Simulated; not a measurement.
# Calculations on YSe

**1. A change**

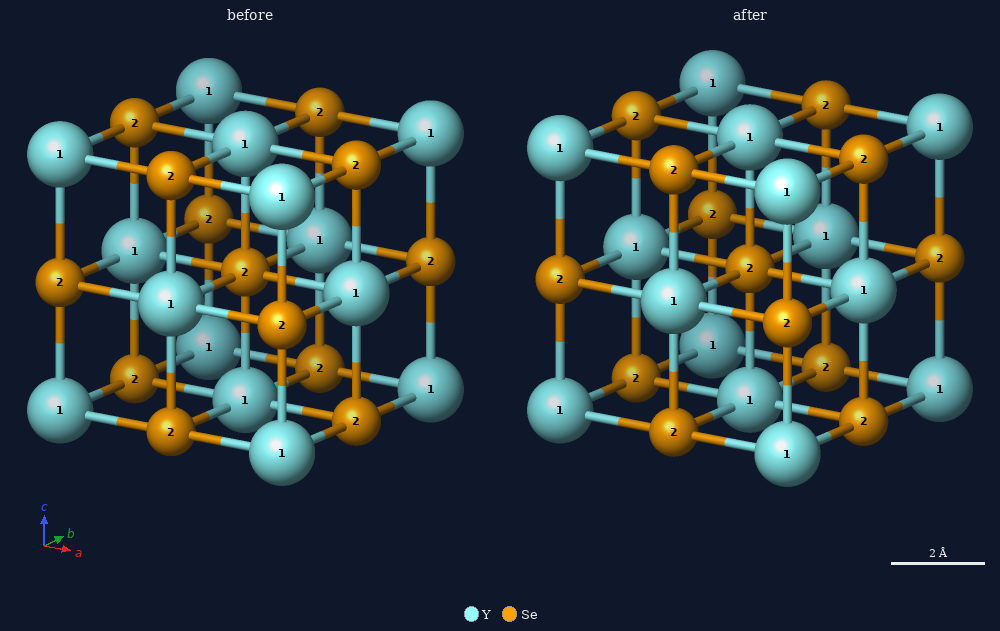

Left: a symmetric starting cell of YSe. Right: the same structure after one change, at the same scale. A ball-and-stick model of the conventional cell (4 times the calculation's cell), seen from a free direction. Lengths and directions refer to the drawn axes.

The calculation used an electronic-structure code, DFT PBE, scalar-relativistic, plane waves, PAW. Settings: plane-wave cutoff 420 eV; k-point mesh 12 × 12 × 12; occupations gaussian; smearing width 0.1 eV; no spin polarisation.

> Which change leads from the left to the right?

All lengths are scaled by +2.4 % (volume +7.5 %), the atoms keeping their fractional coordinates. No relaxation follows. The starting cell wasn't computed here and needn't be at equilibrium, so pressure and forces aren't due to the change alone.

> What does the change do?

Among the bonded contacts that change: Se–Y 2.875 → 2.945 Å. The space group stays Fm-3m (No. 225). The pressure is −4.2 GPa (not all of it need come from the change, since the unchanged cell can be under pressure at this level too). All forces vanish by symmetry.

**2. A change**

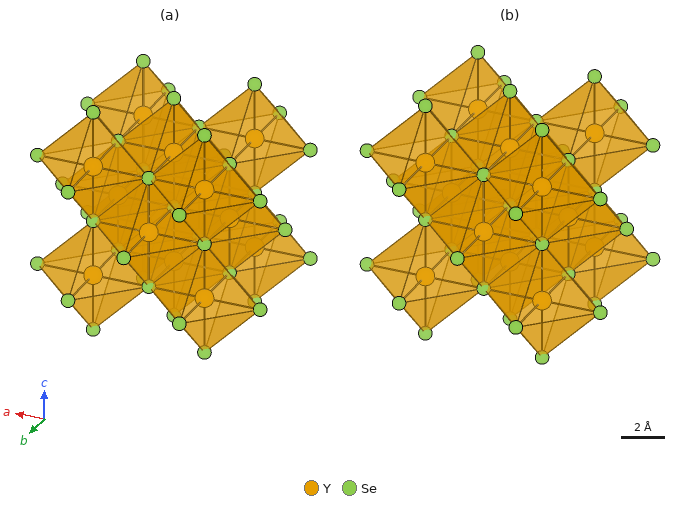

Left: a symmetric starting cell of YSe. Right: the same structure after one change, at the same scale. Style: polyhedral. Shown: the conventional cell (4 times the calculation's cell), from a free direction. Lengths and directions refer to the drawn axes.

These are results of DFT r2SCAN, scalar-relativistic, plane waves, PAW, not measurements. (plane-wave cutoff 500 eV; k-point mesh 12 × 12 × 12; occupations gaussian; smearing width 0.1 eV; no spin polarisation)

Q: What distinguishes the right structure from the left one?

A: All lengths are scaled by +4.8 % (volume +15.1 %), the atoms keeping their fractional coordinates. No relaxation follows. The starting cell wasn't computed here and needn't be at equilibrium, so pressure and forces aren't due to the change alone.

Q: What does the change do?

A: Some distances before and after: Se–Y 2.875 → 3.013 Å. The space group stays Fm-3m (No. 225). The pressure is −8.5 GPa (not all of it need come from the change, since the unchanged cell can be under pressure at this level too). All forces vanish by symmetry.

**3. Scan**

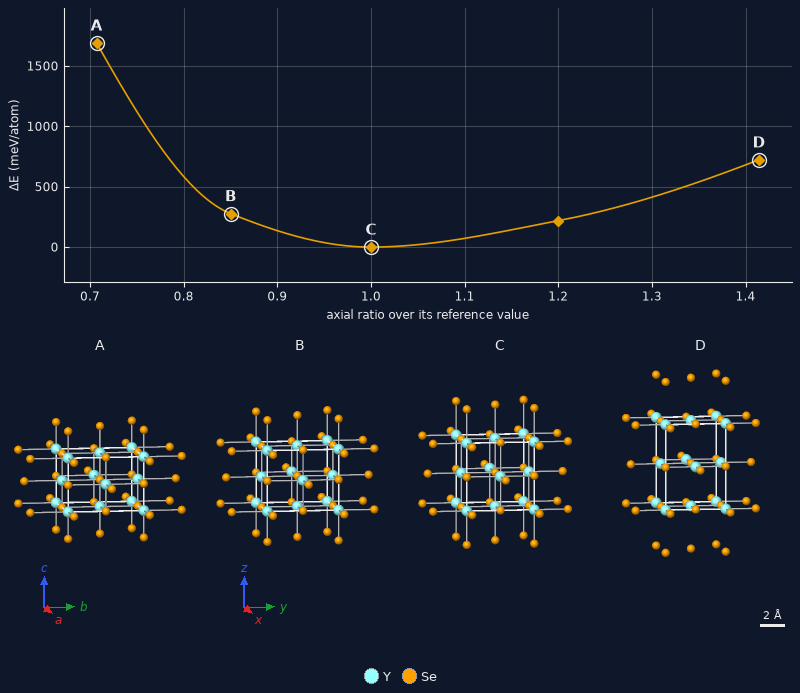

Energy scan for crystalline YSe (Fm-3m), in which the ratio of the cell's length along z to its lengths across, counted as 1 for the reference, is changed at fixed volume (a tetragonal or Bain path), with the atoms kept at their fractional coordinates. x, y and z are the Cartesian axes of the input. The lettered frames are marked on the plot. A ball-and-stick model of the conventional cell (4 times the calculation's cell), seen along the a axis, with a slight tilt. Lengths and directions refer to the drawn axes.

The calculation used DFT PBEsol, scalar-relativistic, plane waves, PAW. Settings: plane-wave cutoff 420 eV; k-point mesh 16 × 16 × 16; occupations gaussian; smearing width 0.15 eV; no spin polarisation. Energies (free energies at the smearing named) are counted from the cell as listed in its source, which wasn't relaxed.

Read off the main features of the energy profile.

Of the computed points the lowest is at the relative ratio 1.00, 0 meV/atom. The unrelaxed reference is under a pressure of −2.5 GPa. The distortion takes the space group from Fm-3m to I4/mmm. At the relative ratio 1.414 the cell of the drawing goes a 5.750 → 5.123 Å, b 5.750 → 5.123 Å, c 5.750 → 7.244 Å.

Wall time of the runs with 2 atoms in the input, where recorded: PBE single point, 3.1 s; r2SCAN single point, 11 s; PBEsol single point (5 runs), 5 to 22 s each. They ran on one thread of AMD EPYC 7R43 (Zen 3) or Arm Neoverse V2 (where recorded). Launch command of the longest: `dft run input.yaml --threads 1 --pin off --max-ram 2560MiB --backend cpu --events-out ev --progress --plain --runs-dir out`. Each time covers all that its run computed. Some hosts were shared, so the times are rough. The program was a development build.
